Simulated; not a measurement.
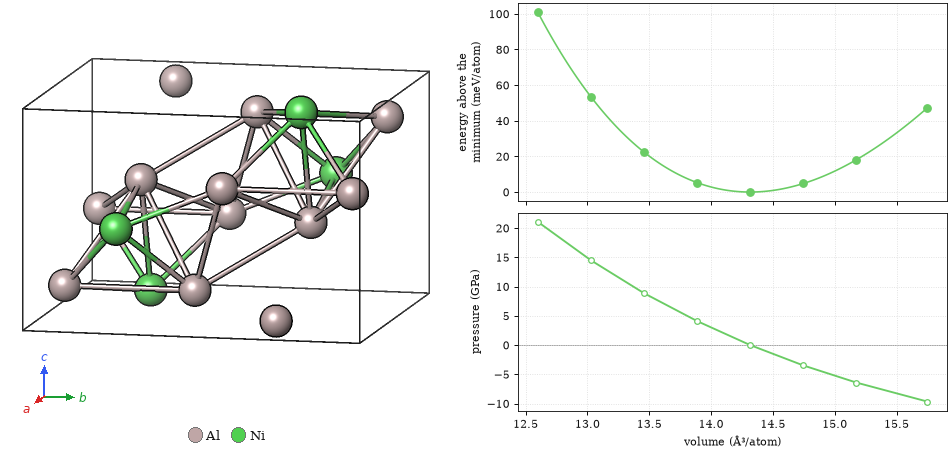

The picture above shows the energy above the minimum and pressure against volume for Al₃Ni, space group Pnma (No. 62). The conventional cell is drawn beside the plot.

The given structure:
```cif
data_structure
_symmetry_space_group_name_H-M 'P 1'
_symmetry_Int_Tables_number 1
_cell_length_a 6.5971
_cell_length_b 7.3080
_cell_length_c 4.7514
_cell_angle_alpha 90.000
_cell_angle_beta 90.000
_cell_angle_gamma 90.000
_cell_volume 229.07
loop_
_atom_site_label
_atom_site_type_symbol
_atom_site_fract_x
_atom_site_fract_y
_atom_site_fract_z
_atom_site_occupancy
Al1 Al 0.00989 0.25000 0.91592 1
Al2 Al 0.17064 0.44303 0.36681 1
Al3 Al 0.17064 0.05697 0.36681 1
Al4 Al 0.32936 0.55697 0.86681 1
Al5 Al 0.67064 0.44303 0.13319 1
Al6 Al 0.82936 0.94303 0.63319 1
Al7 Al 0.67064 0.05697 0.13319 1
Al8 Al 0.82936 0.55697 0.63319 1
Al9 Al 0.32936 0.94303 0.86681 1
Al10 Al 0.50989 0.25000 0.58408 1
Al11 Al 0.99011 0.75000 0.08408 1
Al12 Al 0.49011 0.75000 0.41592 1
Ni1 Ni 0.87023 0.25000 0.44339 1
Ni2 Ni 0.37023 0.25000 0.05661 1
Ni3 Ni 0.12977 0.75000 0.55661 1
Ni4 Ni 0.62977 0.75000 0.94339 1
```

How it was computed, with an electronic-structure code: third-order Birch-Murnaghan fit to density functional energies at scaled volumes of the given relaxed cell, shape and atoms relaxed at each volume (as far as symmetry leaves them free); energies count from the fitted minimum; plane waves with PAW datasets, Γ-centred k mesh. Level: r2SCAN, no spin polarisation.

wave cutoff 500 eV; k mesh 6×6×8; occupations Gaussian; smearing width 0.1 eV.

**Give the fitted equation-of-state parameters.**

A third-order Birch–Murnaghan fit gives V0 = 14.32 Å³/atom, B0 = 125 GPa and B′ = 4.3.

**How does the pressure vary with volume?**

It falls from 21.06 GPa at volume 12.599 Å³/atom to −9.66 GPa at 15.749 Å³/atom, and changes sign near 14.32 Å³/atom.

**Is there a gap?**

No, the levels on the k mesh show a metal at every point.

Keep in mind: no spin polarisation, a magnetic state may lie lower.

Wall time of the runs with 16 atoms in the input, where recorded: r2SCAN fixed-volume relaxation (7 runs), 87 s to 2.4 min each; r2SCAN cell relaxation, 3 min. They ran on 4 threads of virtual AMD Turin (Zen 5). Launch command: `dft run input.yaml --threads 4 --pin off --max-ram 10240MiB --backend cpu --events-out ev --progress --plain --runs-dir out`. The times give a sense of scale, and aren't a controlled comparison. The hosts were shared with other jobs. The program was a development build.
